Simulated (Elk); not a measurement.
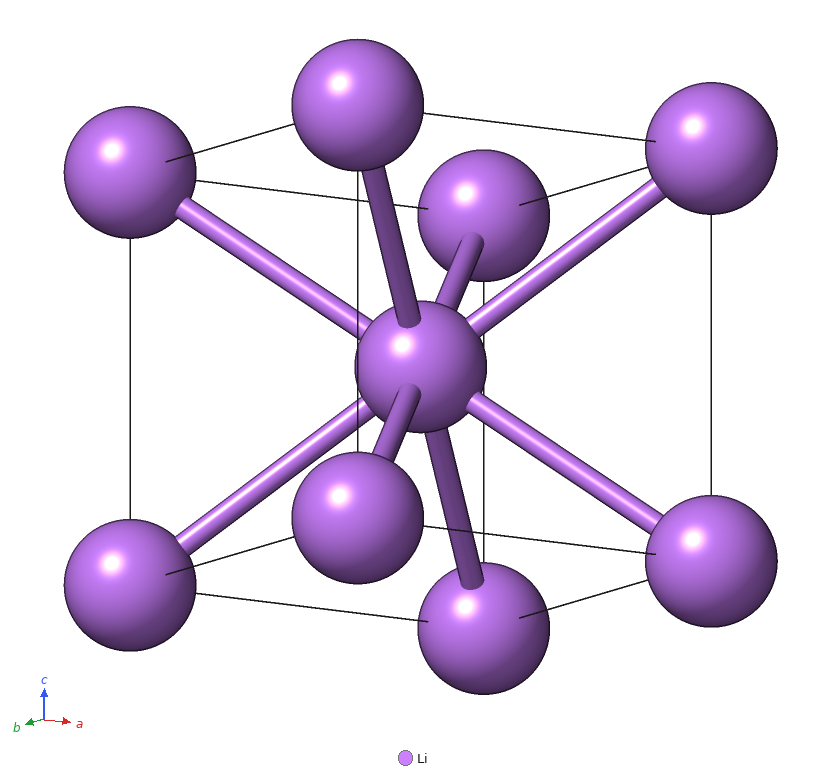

We look at a ball-and-stick model of the crystal from a general direction. Atoms at the boundary of the conventional unit cell (the box) are drawn once for each face, edge or corner they touch. Cell: a = 3.500 Å, b = 3.500 Å, c = 3.500 Å, α = 90.00°, β = 90.00°, γ = 90.00°.

Characterise what is shown.

The element is lithium. The lattice is body-centred cubic and the space group Im-3m (No. 229). In terms of structure types, this is body-centred cubic (W type). The cell holds two atoms. Li sits among eight Li in a cubic arrangement at about 3.0 Å. The bonds build a three-dimensional framework.

The cell started as a measured structure from the Crystallography Open Database. Earlier steps of the study may have refined or changed the cell and positions. It was run through Elk as a DFT input.

The Elk run behind this took 20 s of wall time on one thread of Intel Xeon Platinum 8488C (Sapphire Rapids). Launch command: `OMP_NUM_THREADS=1 elk`. The host was shared with other jobs, which can slow a run.
